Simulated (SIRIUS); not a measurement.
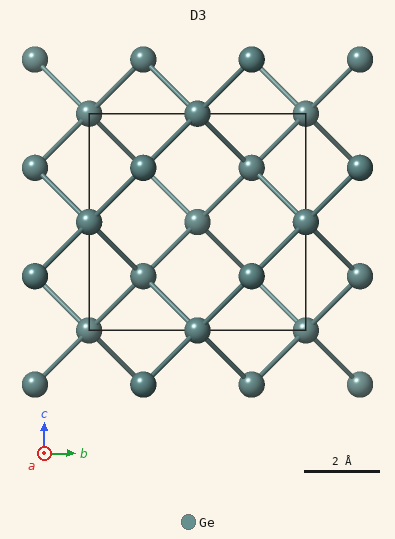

Crystalline Ge (set up in Fd-3m), relaxed (cell and atoms) with several dispersion corrections. The picture shows the result with D3. Style: ball-and-stick. Shown: the conventional cell (4 times the calculation's cell), along the a axis. Lengths and directions refer to the drawn axes.

Computed with SIRIUS 7.12.0: revPBE, dojo-sr-pbe-0.4.1-standard. (plane-wave cutoff 1078 eV; k-point mesh 4 × 4 × 4; occupations fermi-dirac; smearing width 0.05 eV; optimiser BFGS; no spin polarisation)

| dispersion correction | volume (Å³/atom) | a (Å) |
| --- | --- | --- |
| D3 | 24.425 | 5.803 |
| D3(BJ) | 23.433 | 5.723 |
| none | 25.113 | 5.857 |
| D4 | ? | ? |

**Fill in the missing row.**

With D4 the volume falls between D3(BJ) (23.433) and D3 (24.425). The calculation gives 23.470 Å³/atom (a = 5.726 Å). In order of volume: D3(BJ) < D4 < D3 < none; the spread is 7.2 %.

Whether another phase lies lower wasn't checked.

Cost: 4 timed runs behind this (inputs of 2 atoms) needed 32 to 41 s of wall time each, on 4 threads of Intel Xeon Platinum 8259CL (Skylake/Cascade Lake). The hosts were shared, so the times are rough.
